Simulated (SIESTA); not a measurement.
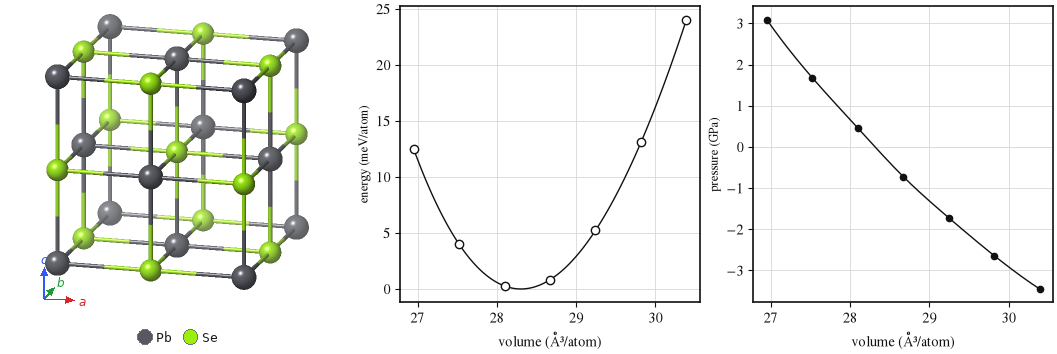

Computed with SIESTA 5.4.2: DFT in numerical atomic orbitals with pseudopotentials, no spin polarisation; energies at scaled volumes of the given cell, shape and fractions fixed, counted from the fit's minimum, third-order Birch-Murnaghan fit. Level: LDA.

k mesh 8×8×8; occupations Fermi–Dirac; smearing width 0.05 eV; potentials PseudoDojo 0.4 standard, converted to PSML, two zetas on semicore shells; program settings basis DZP, mesh cutoff 500 Ry.

Cell as given: a = 4.328 Å, b = 4.328 Å, c = 4.328 Å, α = 60.00°, β = 60.00°, γ = 60.00°; 2 atoms.

Caption: Energy and pressure against volume for PbSe, space group Fm-3m (No. 225). The conventional cell is drawn beside the plot.

A third-order Birch–Murnaghan fit gives V0 = 28.30 Å³/atom, B0 = 56.8 GPa and B′ = 4.3. The energy is 12.50 meV/atom at volume 26.95 Å³/atom and 24.01 meV/atom at 30.39 Å³/atom; the lowest computed point is at volume 28.10 Å³/atom (0.27 meV/atom). The pressure falls from 3.09 GPa at volume 26.95 Å³/atom to −3.45 GPa at 30.39 Å³/atom, and changes sign near 28.32 Å³/atom.

Limits of the calculation: mulliken charges mean little with such far-reaching orbitals; spin-orbit coupling left out, heavy elements.

Run time: the LDA equation of state behind this (2 atoms in its input) needed 4.2 min of wall time on one thread of Arm Neoverse V1. The host was shared with other jobs.
